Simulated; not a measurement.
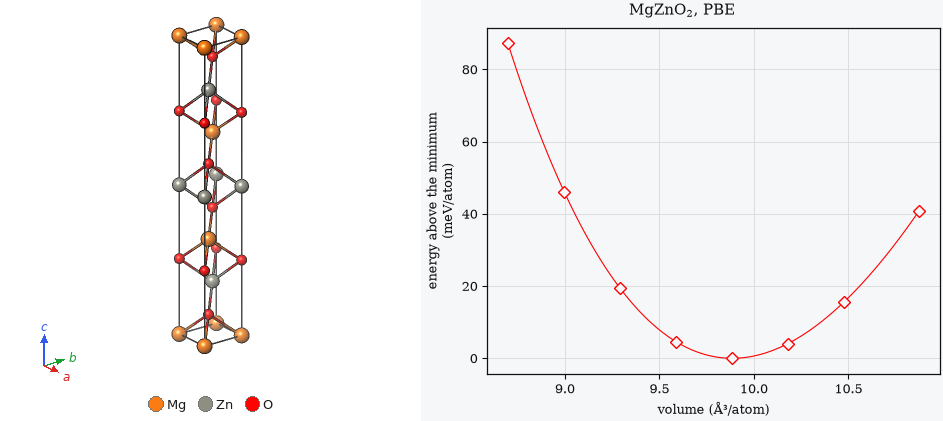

The plot gives the computed energy above the minimum against volume for MgZnO₂, space group R-3m (No. 166). The conventional cell is drawn beside the plot.

Structure:
```
Mg Zn O
1.0
     1.52084    0.87805    4.93501
    -1.52084    0.87805    4.93501
     0.00000   -1.75611    4.93501
Mg Zn O
1 1 2
Direct
  0.00000 0.00000 0.00000
  0.50000 0.50000 0.50000
  0.25257 0.25257 0.25257
  0.74743 0.74743 0.74743
```

How it was computed, with an electronic-structure code: third-order Birch-Murnaghan fit to density functional energies at scaled volumes of the given relaxed cell, shape and atoms relaxed at each volume (as far as symmetry leaves them free); energies count from the fitted minimum; plane waves with PAW datasets, Γ-centred k mesh. Level: PBE, no spin polarisation.

```csv
setting,value
wave cutoff,420 eV
k mesh,12×12×12
occupations,Gaussian
smearing width,0.02 eV
```

From this curve and the settings, what does the calculation give for the pressure and gap on the k mesh at the same points?

The pressure falls from 26.37 GPa at volume 8.699 Å³/atom to −12.17 GPa at 10.874 Å³/atom, and changes sign near 9.88 Å³/atom. The gap on the k mesh stays open and runs from 3.301 eV at volume 8.699 Å³/atom to 1.847 eV at 10.874 Å³/atom.

| volume (Å³/atom) | pressure (GPa) | gap on the k mesh (eV) |
| --- | --- | --- |
| 8.699 | 26.37 | 3.301 |
| 8.995 | 18.10 | 3.058 |
| 9.292 | 11.07 | 2.832 |
| 9.589 | 5.09 | 2.621 |
| 9.885 | 0.00 | 2.423 |
| 10.182 | −4.36 | 2.237 |
| 10.478 | −8.06 | 2.064 |
| 10.874 | −12.17 | 1.847 |

Wall time of the runs with 4 atoms in the input, where recorded: PBE cell relaxation, 14 s on 4 threads of Arm Neoverse V1; PBE fixed-volume relaxation (7 runs), 33 to 36 s each on one thread (processor not recorded). Each time covers all that its run computed. Some hosts were shared with other jobs. The program was a development build.
